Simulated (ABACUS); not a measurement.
## InP: geometry relaxation (part 1 of 2)

System: InP (4 atoms in the cell).
Method: Kohn-Sham DFT of a periodic cell, PBE, PseudoDojo NC SR 0.4.1 PBE standard, no spin polarisation (ABACUS 3.10.1).

The structure derives from a Materials Project entry.

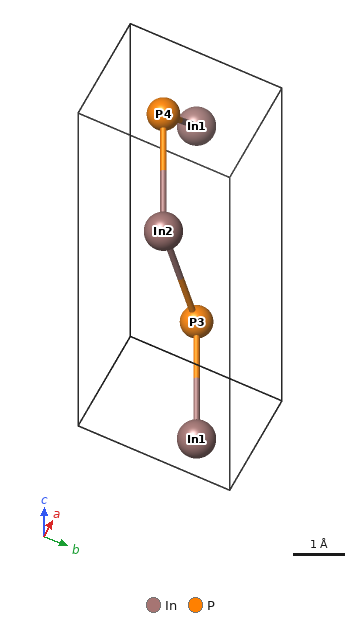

Figure 1. The starting structure (ball-and-stick view of the cell of the calculation, seen at an oblique angle; atoms are numbered from 1 in the order of the input). Near neighbours in the crystal (not all of them lie inside the picture): In has 4 P at 2.55 to 2.56 Å; P has 4 In at 2.55 to 2.56 Å.

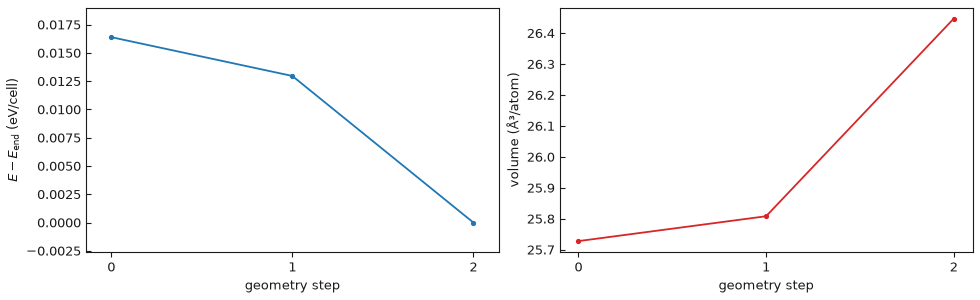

Figure 2. Progress of the relaxation, step by step (steps are counted from 0).

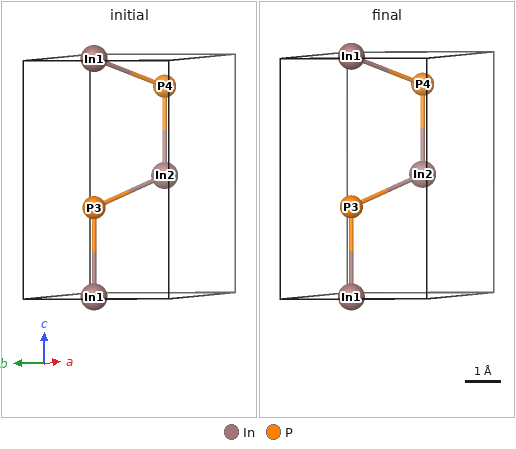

Figure 3. Before (left) and after (right) the relaxation, at one scale (ball-and-stick view of the cell of the calculation, seen at an oblique angle). No atom moves by more than 0.005 Å relative to the cell. The drawn cell changes as follows: a = b 4.168 → 4.207 Å (+0.9 %), c 6.840 → 6.903 Å (+0.9 %); the volume changes by +2.8 %. Among the contacts that change: In1–P4 2.555 → 2.579 Å, In1–P3 2.562 → 2.585 Å. The space group stays P6_3mc (No. 186). The energy falls by 16.4 meV per cell of the calculation in 2 geometry steps. The largest force component goes from 0.0072 to 0.013 eV/Å. The pressure goes from 1.81 to 0.06 GPa. (Atoms are counted from 1 in the order of the input.)

The input and output of the run follow.

### The input
```python
"""Relaxation by an ASE optimiser with ABACUS as a small file-based calculator."""
import re
import subprocess
import numpy as np
from ase.calculators.calculator import Calculator, all_changes
from ase.filters import FrechetCellFilter
from ase.io import read
from ase.optimize import BFGS
from ase.stress import full_3x3_to_voigt_6_stress
from ase.units import Bohr, GPa

atoms = read("InP.cif")
atoms = atoms[(-atoms.numbers).argsort(kind="stable")]  # ABACUS lists atoms element by element
pseudo = {'In': 'In.upf', 'P': 'P.upf'}
orbital = {}
magmoms = None
kmesh = [6, 6, 3]
params = {
    'suffix': 'InP',
    'calculation': 'scf',
    'basis_type': 'pw',
    'pseudo_dir': './',
    'symmetry': 1,
    'dft_functional': 'pbe',
    'ecutwfc': 71,
    'pseudo_rcut': 10,
    'nspin': 1,
    'nbands': 22,
    'ks_solver': 'dav',
    'smearing_method': 'fd',
    'smearing_sigma': 0.00367493,
    'scf_thr': 1e-08,
    'scf_nmax': 100,
    'mixing_type': 'broyden',
    'mixing_beta': 0.7,
    'cal_force': 1,
    'cal_stress': 1,
    'kpar': 4,
}


def write_input(atoms):
    symbols = atoms.get_chemical_symbols()
    elements = list(dict.fromkeys(symbols))
    lines = ["ATOMIC_SPECIES"] + [f"{e} {atoms.get_masses()[symbols.index(e)]:.4f} {pseudo[e]}" for e in elements]
    if orbital:
        lines += ["", "NUMERICAL_ORBITAL"] + [orbital[e] for e in elements]
    lines += ["", "LATTICE_CONSTANT", f"{1 / Bohr:.10f}", "", "LATTICE_VECTORS"]
    lines += [" ".join(f"{x:.10f}" for x in v) for v in atoms.cell]
    lines += ["", "ATOMIC_POSITIONS", "Direct"]
    for e in elements:
        lines += ["", e, "0.0", str(symbols.count(e))]
        for i, p in enumerate(atoms.get_scaled_positions(wrap=False)):
            if symbols[i] == e:
                mag = "" if magmoms is None else " mag " + " ".join(str(x) for x in (magmoms[i] if isinstance(magmoms[i], list) else [magmoms[i]]))
                lines.append(" ".join(f"{x:.10f}" for x in p) + " 1 1 1" + mag)
    open("STRU", "w").write("\n".join(lines) + "\n")
    open("KPT", "w").write("K_POINTS\n0\nGamma\n%d %d %d 0 0 0\n" % tuple(kmesh))
    open("INPUT", "w").write("INPUT_PARAMETERS\n" + "".join(f"{k:<20s}{v}\n" for k, v in params.items()))


class Abacus(Calculator):
    implemented_properties = ["energy", "free_energy", "forces", "stress"]

    def calculate(self, atoms=None, properties=("energy",), system_changes=all_changes):
        super().calculate(atoms, properties, system_changes)
        write_input(self.atoms)
        subprocess.run(['mpirun', '-np', '4', 'abacus'], check=True)
        log = open("OUT.InP/running_scf.log").read()
        if "charge density convergence is achieved" not in log:
            raise RuntimeError("SCF not converged")
        rows = lambda title, n: np.array([l.split()[-3:] for l in log.split(title)[-1].split("\n")[2:2 + n]], float)
        energy = float(re.findall(r"FINAL_ETOT_IS (\S+)", log)[-1])
        stress = -rows("TOTAL-STRESS", 3) / 10 * GPa  # ABACUS prints kbar, compression positive
        self.results = dict(energy=energy, free_energy=energy, forces=rows("TOTAL-FORCE", len(self.atoms)), stress=full_3x3_to_voigt_6_stress(stress))


atoms.calc = Abacus()
opt = BFGS(FrechetCellFilter(atoms), logfile="opt.log", trajectory="relax.traj")
print("optimiser converged:", opt.run(fmax=0.03, steps=60))
```

### File InP.cif
```
data_InP
_cell_length_a 4.16811065
_cell_length_b 4.16811065
_cell_length_c 6.83999007
_cell_angle_alpha 90.00000000
_cell_angle_beta 90.00000000
_cell_angle_gamma 120.00000000
_space_group_name_H-M_alt 'P1'
_space_group_name_Hall 'P 1'
_space_group_IT_number 1
loop_
_space_group_symop_operation_xyz
'x,y,z'
loop_
_atom_site_label
_atom_site_type_symbol
_atom_site_symmetry_multiplicity
_atom_site_Wyckoff_symbol
_atom_site_fract_x
_atom_site_fract_y
_atom_site_fract_z
_atom_site_occupancy
In1 In 1 a 0.3333333333 0.6666666667 0.0001962500 1
In2 In 1 a 0.6666666667 0.3333333333 0.5001962500 1
P1 P 1 a 0.3333333333 0.6666666667 0.3748047500 1
P2 P 1 a 0.6666666667 0.3333333333 0.8748047500 1
```

### File INPUT
```
INPUT_PARAMETERS
suffix              InP
calculation         scf
basis_type          pw
pseudo_dir          ./
symmetry            1
dft_functional      pbe
ecutwfc             71
pseudo_rcut         10
nspin               1
nbands              22
ks_solver           dav
smearing_method     fd
smearing_sigma      0.00367493
scf_thr             1e-08
scf_nmax            100
mixing_type         broyden
mixing_beta         0.7
cal_force           1
cal_stress          1
kpar                4
```

### File STRU
```
ATOMIC_SPECIES
In 114.8180 In.upf
P 30.9738 P.upf

LATTICE_CONSTANT
1.8897261258

LATTICE_VECTORS
4.2065222255 0.0000000000 0.0000000000
-2.1032611128 3.6429551089 -0.0000000000
-0.0000000000 0.0000000000 6.9033293688

ATOMIC_POSITIONS
Direct

In
0.0
2
0.3333333333 0.6666666667 0.0003015658 1 1 1
0.6666666667 0.3333333333 0.5003015658 1 1 1

P
0.0
2
0.3333333333 0.6666666667 0.3746994342 1 1 1
0.6666666667 0.3333333333 0.8746994342 1 1 1
```

### File KPT
```
K_POINTS
0
Gamma
6 6 3 0 0 0
```

Run as:
```bash
OMP_NUM_THREADS=1 python run_abacus.py > log
```

### Log
```
ABACUS v3.10.1

               Atomic-orbital Based Ab-initio Computation at UStc

 ------------------------------------------------------------------------------------

 READING GENERAL INFORMATION
                           global_out_dir = OUT.InP/
                           global_in_card = INPUT
                               pseudo_dir = ./
                              orbital_dir =
                                    DSIZE = 4
                                    GSIZE = 1

 READING UNITCELL INFORMATION
                                    ntype = 2
                  lattice constant (Bohr) = 1.88973
              lattice constant (Angstrom) = 1

 READING ATOM TYPE 1
                               atom label = In
                      L=0, number of zeta = 1
                      L=1, number of zeta = 1
                      L=2, number of zeta = 1
             number of atom for this type = 2

 READING ATOM TYPE 2
                               atom label = P
                      L=0, number of zeta = 1
                      L=1, number of zeta = 1
                      L=2, number of zeta = 1
             number of atom for this type = 2

                        TOTAL ATOM NUMBER = 4
DIRECT COORDINATES
    atom                   x                   y                   z     mag                  vx                  vy                  vz
taud_In1            0.3333333333        0.6666666667        0.0003015658  0.0000        0.0000000000        0.0000000000        0.0000000000
taud_In2            0.6666666667        0.3333333333        0.5003015658  0.0000        0.0000000000        0.0000000000        0.0000000000
taud_P1            0.3333333333        0.6666666667        0.3746994342  0.0000        0.0000000000        0.0000000000        0.0000000000
taud_P2            0.6666666667        0.3333333333        0.8746994342  0.0000        0.0000000000        0.0000000000        0.0000000000

                          Volume (Bohr^3) = 713.891
                             Volume (A^3) = 105.788

 Lattice vectors: (Cartesian coordinate: in unit of a_0)
             +4.20652                  +0                  +0
             -2.10326            +3.64296                  -0
                   -0                  +0            +6.90333
 Reciprocal vectors: (Cartesian coordinate: in unit of 2 pi/a_0)
            +0.237726           +0.137251                  +0
                   -0           +0.274502                  -0
                   -0                  -0           +0.144858
 The esolver type has been set to : ksdft_pw

                PAO radial cut off (Bohr) = 10

 Read in pseudopotential file is In.upf
                     pseudopotential type = NC
          exchange-correlation functional = PBE
                 nonlocal core correction = 1
                        valence electrons = 13
                                     lmax = 2
                           number of zeta = 3
                     number of projectors = 6
                           L of projector = 0
                           L of projector = 0
                           L of projector = 1
                           L of projector = 1
                           L of projector = 2
                           L of projector = 2
                PAO radial cut off (Bohr) = 10

 Read in pseudopotential file is P.upf
                     pseudopotential type = NC
          exchange-correlation functional = PBE
                 nonlocal core correction = 1
                        valence electrons = 5
                                     lmax = 2
                           number of zeta = 2
                     number of projectors = 6
                           L of projector = 0
                           L of projector = 0
                           L of projector = 1
                           L of projector = 1
                           L of projector = 2
                           L of projector = 2
     initial pseudo atomic orbital number = 26

 SETUP THE ELECTRONS NUMBER
            electron number of element In = 13
      total electron number of element In = 26
             electron number of element P = 5
       total electron number of element P = 10
            AUTOSET number of electrons:  = 36
                           occupied bands = 18
                                   NBANDS = 22
                                   NLOCAL = 36

%%%%%%%%%%%%%%%%%%%%%%%%%%%%%%%%%%%%%%%%%%%%%%%%%%%%%%%%%%%%%%%%%%%%%%%%%%%%%%%%%%%%%%%%%%%%%%%%%%%%%%%%%%
 Warning: the number of valence electrons in pseudopotential > 3 for In: [Kr] 4d10 5s2 5p1
 Pseudopotentials with additional electrons can yield (more) accurate outcomes, but may be less efficient.
 If you're confident that your chosen pseudopotential is appropriate, you can safely ignore this warning.
%%%%%%%%%%%%%%%%%%%%%%%%%%%%%%%%%%%%%%%%%%%%%%%%%%%%%%%%%%%%%%%%%%%%%%%%%%%%%%%%%%%%%%%%%%%%%%%%%%%%%%%%%%

 SETUP THE PLANE WAVE BASIS
 energy cutoff for charge/potential (unit:Ry) = 284
            fft grid for charge/potential = [ 45, 45, 72 ]
                        fft grid division = [ 1, 1, 1 ]
        big fft grid for charge/potential = [ 45, 45, 72 ]
                                     nbxx = 145800
                                     nrxx = 145800

 SETUP PLANE WAVES FOR CHARGE/POTENTIAL
                    number of plane waves = 57645
                         number of sticks = 1237

 PARALLEL PW FOR CHARGE/POTENTIAL
     PROC   COLUMNS(POT)             PW
        1           1237          57645
 --------------- sum -------------------
        1           1237          57645
                            number of |g| = 2622
                                  max |g| = 25.6889
                                  min |g| = 0

----------- Double Check Mixing Parameters Begin ------------
mixing_type: broyden
mixing_beta: 0.7
mixing_gg0: 1
mixing_gg0_min: 0.1
mixing_ndim: 8
----------- Double Check Mixing Parameters End ------------

 LATTICE VECTORS: (CARTESIAN COORDINATE: IN UNIT OF A0)
             +4.20652                  +0                  +0
             -2.10326            +3.64296                  -0
                   -0                  +0            +6.90333
                       right hand lattice = 1
                                   NORM_A = 4.20652
                                   NORM_B = 4.20652
                                   NORM_C = 6.90333
                           ALPHA (DEGREE) = 90
                           BETA  (DEGREE) = 90
                           GAMMA (DEGREE) = 120

 The lattice vectors have been changed (STRU_SIMPLE.cif)

(for optimal symmetric configuration:)
                             BRAVAIS TYPE = 4
                     BRAVAIS LATTICE NAME = 04. Hexagonal cell
                                    ibrav = 4
                                    IBRAV = 4
                                  BRAVAIS = HEXAGONAL CELL
                       LATTICE CONSTANT A = 4.20652
                                C/A RATIO = 1.6411
Original cell was already a primitive cell.
                        ROTATION MATRICES = 24
              PURE POINT GROUP OPERATIONS = 6
                   SPACE GROUP OPERATIONS = 12
                                       C2 = 0
                                       C3 = 2
                                       C4 = 0
                                       C6 = 0
                                       S1 = 3
                                       S3 = 0
                                       S4 = 0
                                       S6 = 0
                              POINT GROUP = C_3v
                                       C2 = 1
                                       C3 = 2
                                       C4 = 0
                                       C6 = 2
                                       S1 = 6
                                       S3 = 0
                                       S4 = 0
                                       S6 = 0
               POINT GROUP IN SPACE GROUP = C_6v

 SETUP K-POINTS
                                    nspin = 1
                   Input type of k points = Monkhorst-Pack(Gamma)
                                   nkstot = 108
                       right hand lattice = 1
(for reciprocal lattice: )
                             BRAVAIS TYPE = 4
                     BRAVAIS LATTICE NAME = 04. Hexagonal cell
                                    ibrav = 4
                       right hand lattice = 1
(for k-lattice: )
                             BRAVAIS TYPE = 4
                     BRAVAIS LATTICE NAME = 04. Hexagonal cell
                                    ibrav = 4
                       right hand lattice = 1
                        ROTATION MATRICES = 24
                               nkstot_ibz = 14
K-POINTS REDUCTION ACCORDING TO SYMMETRY
     IBZ    DIRECT_X    DIRECT_Y    DIRECT_Z  WEIGHT  ibz2bz
       1  0.00000000  0.00000000  0.00000000  0.0093       0
       2 -0.16666667  0.16666667  0.00000000  0.0556       1
       3 -0.33333333  0.33333333  0.00000000  0.0556       2
       4  0.50000000  0.50000000  0.00000000  0.0278       3
       5 -0.16666667  0.33333333  0.00000000  0.0556       7
       6  0.50000000  0.33333333  0.00000000  0.1111       8
       7  0.33333333  0.33333333  0.00000000  0.0185      14
       8  0.00000000  0.00000000  0.33333333  0.0185      36
       9 -0.16666667  0.16666667  0.33333333  0.1111      37
      10 -0.33333333  0.33333333  0.33333333  0.1111      38
      11  0.50000000  0.50000000  0.33333333  0.0556      39
      12 -0.16666667  0.33333333  0.33333333  0.1111      43
      13  0.50000000  0.33333333  0.33333333  0.2222      44
      14  0.33333333  0.33333333  0.33333333  0.0370      50

                               nkstot now = 14
[... K-POINTS DIRECT COORDINATES: 14 rows ...]

           k-point number in this process = 4
       minimum distributed K point number = 3
[... stars of the k points ...]

[... K-POINTS CARTESIAN COORDINATES: 4 rows ...]

[... K-POINTS DIRECT COORDINATES: 4 rows ...]

 SETUP PLANE WAVES FOR WAVE FUNCTIONS
     energy cutoff for wavefunc (unit:Ry) = 71
              fft grid for wave functions = [ 45, 45, 72 ]
                    number of plane waves = 9477
                         number of sticks = 367

 PARALLEL PW FOR WAVE FUNCTIONS
     PROC   COLUMNS(POT)             PW
        1            367           9477
 --------------- sum -------------------
        1            367           9477
```
